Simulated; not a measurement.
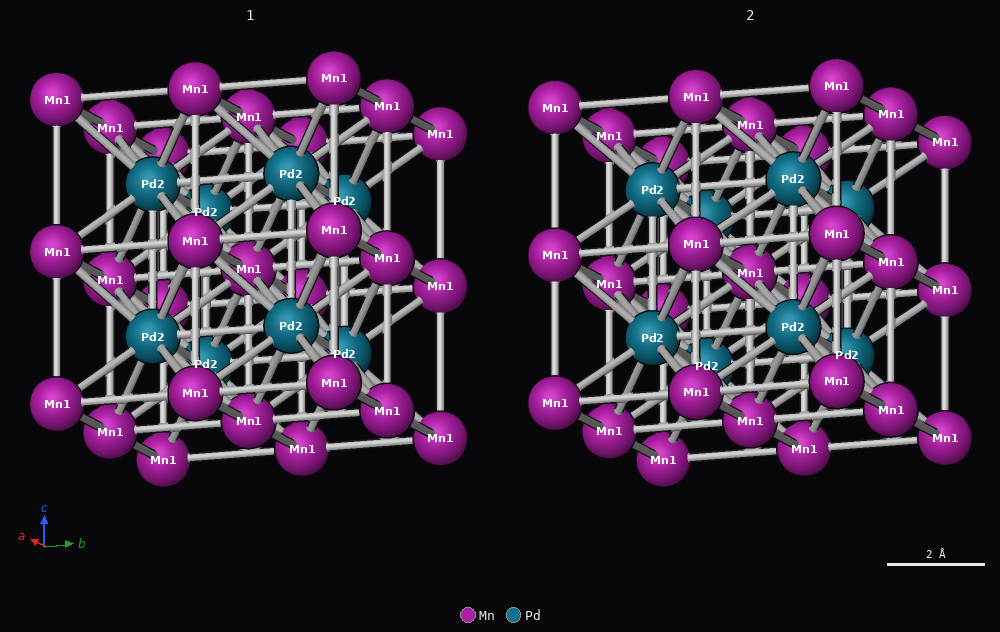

Two geometries of a crystal of MnPd (set up in Pm-3m): one is the relaxed structure, the other was perturbed away from it. The picture is a ball-and-stick view of the cell of the calculation, repeated 2 × 2 × 2 with one cell outlined, seen from a free direction.

These are results of DFT PBE, scalar-relativistic, plane waves, PAW, not measurements. Settings: plane-wave cutoff 420 eV; k-point mesh 14 × 14 × 14; occupations gaussian; smearing width 0.1 eV; collinear spin.

Q: Which one is perturbed?

A: Structure 1 is the perturbed one. Uniaxial strain along c, +3.0 %, is applied. The a and b axes and the atoms are relaxed. The energy changes by less than 1 meV per atom. The pressure goes from 0.0 to 0.2 GPa. The principal stresses (compression positive) are 0.7 GPa along c and none across it. The absolute magnetisation per cell goes from 4.56 to 4.53 μB (net moment 4.50 and 4.46 μB). Both are metals. The drawn cell changes as follows: a = b 3.124 → 3.074 Å (−1.6 %), c 3.124 → 3.217 Å (+3.0 %); the volume changes by −0.3 %. The atoms keep their places relative to the cell (all moves are under 0.005 Å). Among the bonded contacts that change: Mn–Mn 3.124 → 3.074 to 3.217 Å, Pd–Pd 3.124 → 3.074 to 3.217 Å. The space group (tolerance 0.01 Å) goes from Pm-3m (No. 221) to P4/mmm (No. 123).

Wall time of the runs with 2 atoms in the input, where recorded: PBE single point, 18 s; PBE cell relaxation, 76 s. They ran on one thread (processor not recorded). Each time covers all that its run computed. The program was a development build.
